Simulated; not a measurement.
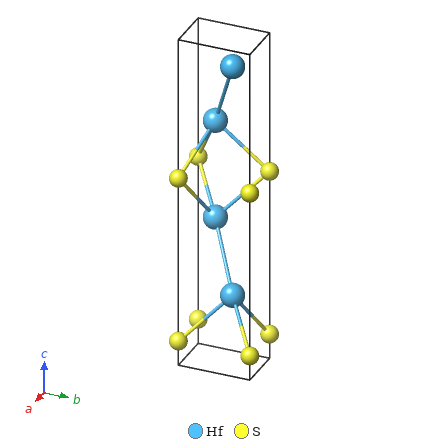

System: Hf₂S, space group P6_3/mmc (No. 194). The picture shows the cell.

The given structure:
```xyz
6
Lattice="-3.3465 0.0000 0.0000 -1.6733 -2.8982 0.0000 0.0000 0.0000 11.6642" Properties=species:S:1:pos:R:3 pbc="T T T"
Hf   -3.3465   -1.9321    2.6002
Hf   -1.6733   -0.9661    8.4323
Hf   -3.3465   -1.9321   10.7974
Hf   -1.6733   -0.9661    4.9653
S    -1.6733   -2.8982    0.8667
S     0.0000    0.0000    6.6988
```

Method: rigid slide of a crystal across a plane by tilting cell vector c, one fault a cell, unrelaxed, by plane-wave density functional theory with PAW datasets, free energies less that of the undisturbed cell; scalar-relativistic. Level: PBEsol, no spin polarisation.

- wave cutoff: 420 eV
- k mesh: 16×16×4
- occupations: Gaussian
- smearing width: 0.15 eV
- k shift: (0, 0, 0) (mesh steps)
- start: relaxed
- height of the cut: 0 (fraction of cell vector c)
- slip vector: (1, 1) (multiples of cell vectors a and b)

Predict the fault energy against slip. The slip takes the values 0.0000, 0.1667, 0.3333, 0.5000, 0.6667.

The highest fault energy among the points, a lower bound to the barrier to rigid slip along this vector, is 13400 mJ/m² at slip 0.667; a local minimum of 558 mJ/m² at slip 0.333 lies on this line, which needn't make it a metastable fault.

| slip (fraction of the slip vector) | fault energy (mJ/m²) |
| --- | --- |
| 0.0000 | 0.0 |
| 0.1667 | 1205.8 |
| 0.3333 | 558.3 |
| 0.5000 | 4730.2 |
| 0.6667 | 13383.5 |

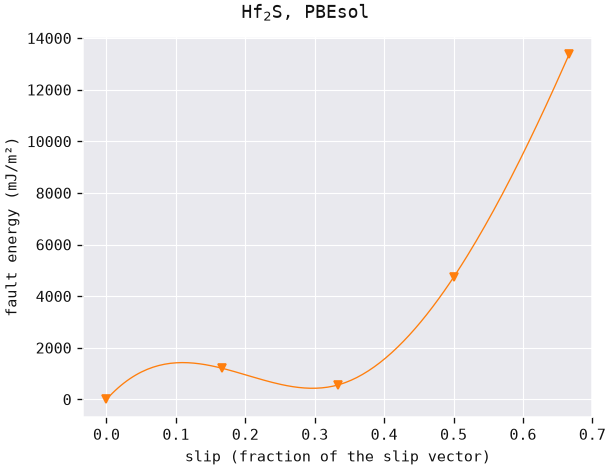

Caveats: atoms far too close at some points of the scan.

Cost: 5 of the runs behind this (PBEsol single point; inputs of 6 atoms) took 10 to 62 s of wall time each (median 54 s), on 2 threads of Intel Xeon 6975P-C (Granite Rapids). Launch command: `dft run input.yaml --threads 2 --pin off --max-ram 5120MiB --backend cpu --events-out ev --progress --plain --runs-dir out`. The hosts were shared, so the times are rough. The program was a development build.
